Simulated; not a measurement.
# InN: what the fields show

```
CELL_PARAMETERS angstrom
5.00539 0.00000 0.00000
0.00000 0.00000 -5.00539
0.00000 5.00539 0.00000
ATOMIC_POSITIONS crystal
In 0.50000 0.50000 0.00000
In 0.00000 0.50000 0.50000
In 0.00000 0.00000 0.00000
In 0.50000 0.00000 0.50000
N 0.25000 0.75000 0.25000
N 0.75000 0.75000 0.75000
N 0.75000 0.25000 0.25000
N 0.25000 0.25000 0.75000
```

Space group F-43m; a structure from a database of computed crystals, not necessarily the ambient phase; computed pressure about 3 GPa in this cell.

The calculation used an electronic-structure code, the program Kohn-Sham DFT of a periodic cell, PBE, spin-orbit coupling, built-in PAW.

In a PAW calculation such maps are meaningful between the atoms, not at the nuclei.

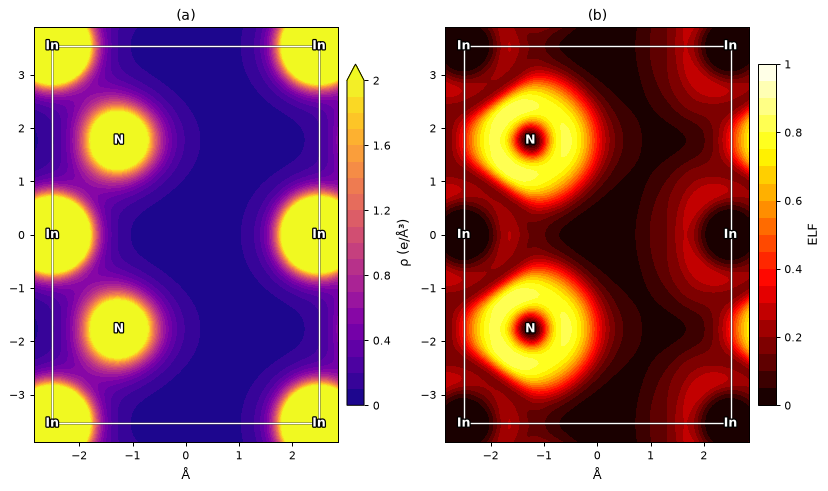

Figure 1. (a) valence pseudo-density; (b) electron localisation function on the (110) plane of the conventional cell.

Q: What does the map show?

A:
- The plane passes through In and N nuclei.
- In–N (2.17 Å): ρ is about 0.57 e/Å³ halfway; the ELF peaks at about 0.85 in the valence shell of N, 0.7 Å from its nucleus, and is about 0.25 at the midpoint (no shared electron pair shows on this line).
- Between the atoms the lowest density in this plane is 0.02 e/Å³.

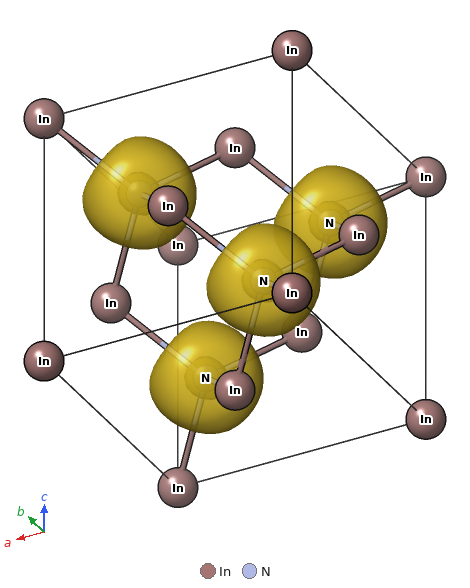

Figure 2. Isosurface of the ELF at 0.6 (yellow), seen at an oblique angle. Core shells and regions of very low density are left out. Sticks mark near contacts.

Q: Identify the bonds, lone pairs and shells in this picture.

A: The surface consists of four regions wrapped around N (the valence shell of each), counted in one cell of 8 atoms. Regions shared between cells count once.

Time and hardware: the run behind this (2 atoms in its input) took 6.7 s (wall time) on 2 threads of Arm Neoverse V1, with a peak memory of 0.4 GiB. Command: `dft run input.yaml --threads 2 --pin off --max-ram 5120MiB --backend cpu --events-out ev --progress --plain --runs-dir out`. The host was shared, and the program was a development build.
